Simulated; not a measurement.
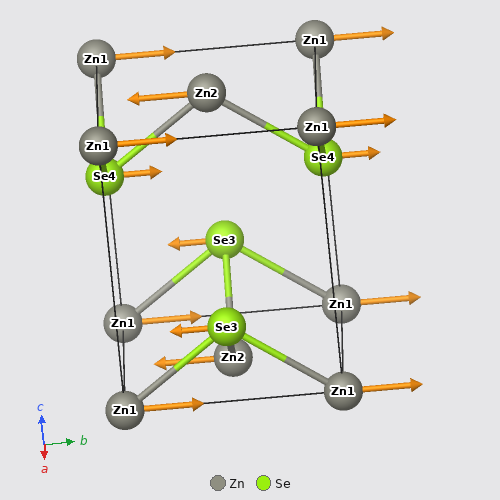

The system is ZnSe (P4/nmm, No. 129; 4 atoms in the cell); the picture shows the reference structure; orange arrows give the pattern of the mode. The energy is mapped over a normal mode and a strain (zone-centre modes of the 4-atom cell of this scan) (x along [1 0 0], y along [0 1 0], z along [0 0 1] of the conventional cell). Coordinates scanned: (1) amplitude of mode 11 (203 cm⁻¹), largest displacement in the unstrained cell; (2) equal normal strain along x, y and z. Nothing is relaxed (the pattern is fixed in fractional coordinates). The scan uses a 7 × 7 grid; 28 points were computed and 21 follow by symmetry. Points are written as (first, second). Energies are in meV per cell, from the lowest grid point. The calculation used DFT LDA, scalar-relativistic, plane waves, PAW. Settings: cutoff 520 eV, k-mesh 8×8×6 in the order of the run's cell vectors, gaussian smearing 0.05 eV, no spin polarisation.

Its coordinates:

```
CELL_PARAMETERS angstrom
3.98248 0.00000 0.00000
0.00000 3.98248 0.00000
0.00000 0.00000 5.25614
ATOMIC_POSITIONS crystal
Zn 0.00000 0.00000 0.00000
Zn 0.50000 0.50000 0.00000
Se 0.00000 0.50000 0.27970
Se 0.50000 0.00000 0.72030
```

Range: amplitude of mode 11 (203 cm⁻¹), largest displacement in the unstrained cell from −0.064 to 0.064 Å; equal normal strain along x, y and z from −2.50 to 2.50 %.

> Predict the map.

The lowest grid point is at (0.000 Å, 0.00 %). It is the only kind of minimum in the scanned range. The highest grid point, (−0.064 Å, −2.50 %), lies 198 meV above the lowest. The gap on the k-mesh is 1.6 eV at the lowest point and runs from 1.4 to 1.6 eV over the map.

```csv
"second ↓, first →",−0.064,−0.043,−0.021,0.000,0.021,0.043,0.064
2.50,142,117,103,98,103,117,142
1.67,94,67,50,45,50,67,94
0.83,66,36,17,11,17,36,66
0.00,61,27,7,0,7,27,61
−0.83,79,42,20,12,20,42,79
−1.67,125,84,59,51,59,84,125
−2.50,198,154,127,118,127,154,198
```

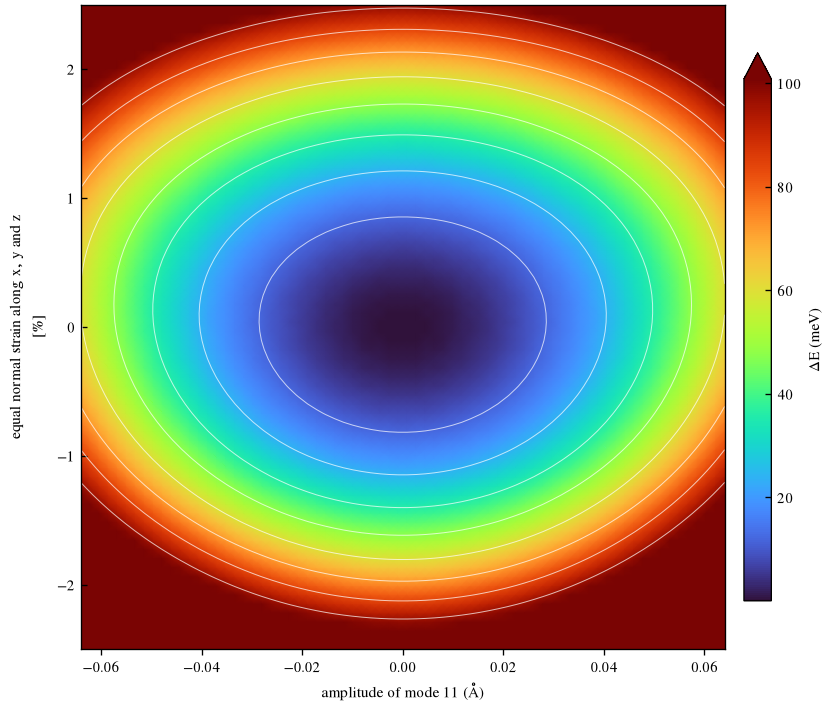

In the figure: a smooth colour map with a few white contour lines, one colour for all values above the top of the scale. Between grid points the surface is interpolated.

Each point was launched as `dft run input.yaml --threads 2 --pin off --max-ram 4096MiB --backend cpu --events-out ev --progress --plain --runs-dir out`. The whole map (28 points run) took 14 min on 2 threads of Arm Neoverse N1, with other jobs on the host.

PAW datasets: the set soft_1.
